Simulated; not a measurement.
Consider SnSb.

The calculation's input:

```
crystal:
  lattice:
    - [2.2162087221, 1.2795287023, 3.6281866201]
    - [-2.2162087221, 1.2795287023, 3.6281866201]
    - [0.0, -2.5590574046, 3.6281866201]
  atoms:
    - { symbol: Sn, position: [0.0, 0.0, 0.0] }
    - { symbol: Sb, position: [0.5, 0.5, 0.5] }
basis:
  ecutwfc: 420
  ecutrho_ratio: 4
kpoints:
  mp_grid: { grid: [10, 10, 10] }
hamiltonian:
  xc: pbe
scf:
  occupations: { method: gaussian, width: 0.05 }
output:
  forces: true
  stress: true
  eigenvalues: true
  write_density: true
  write_potential: true
  elf: true
  volumetric_format: npy
relax:
  f_tol: 0.01
  max_steps: 40
  cell: { stress_tol: 0.1, fix: [volume] }
```

Command:

```sh
dft run input.yaml --threads 4 --pin off --max-ram 7168MiB --backend cpu --events-out ev --progress --plain --runs-dir out
```

Below, planes, directions and counts refer to the standardised cell (a = 6.27 Å, b = 6.27 Å, c = 6.27 Å, α = 89.90°, β = 89.90°, γ = 89.90°).

Space group R-3m; started from the SnSb prototype; changed on purpose from its base cell (volume × 1.040); computed without spin polarisation.

Method: DFT PBE, scalar-relativistic, plane waves, PAW.

Question: What can the converged valence pseudo-density and electron localisation function tell about the bonding?

Answer: Sn–Sb (3.14 Å): ρ at the midpoint is about 0.23 e/Å³; the ELF is about 0.55 at the midpoint.

Question: Does the calculation give a band gap?

Answer: It has no gap at the Fermi level in this calculation.

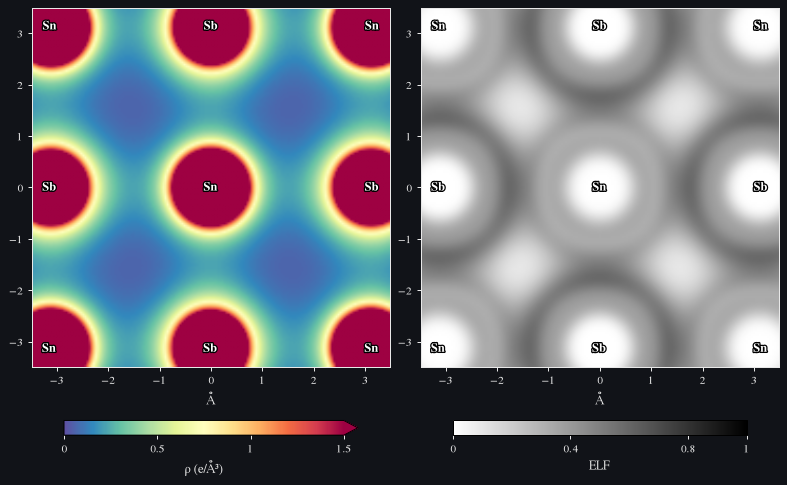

Computed valence pseudo-density and electron localisation function on the (010) plane of the standardised cell, in this order. 

Cost: a run of the PBE fixed-volume relaxation behind this (2 atoms in its input) took 4.1 s of wall time on 4 threads of Arm Neoverse V2, with a peak memory of 0.46 GiB. The host was shared, so the time is rough. The program was a development build.
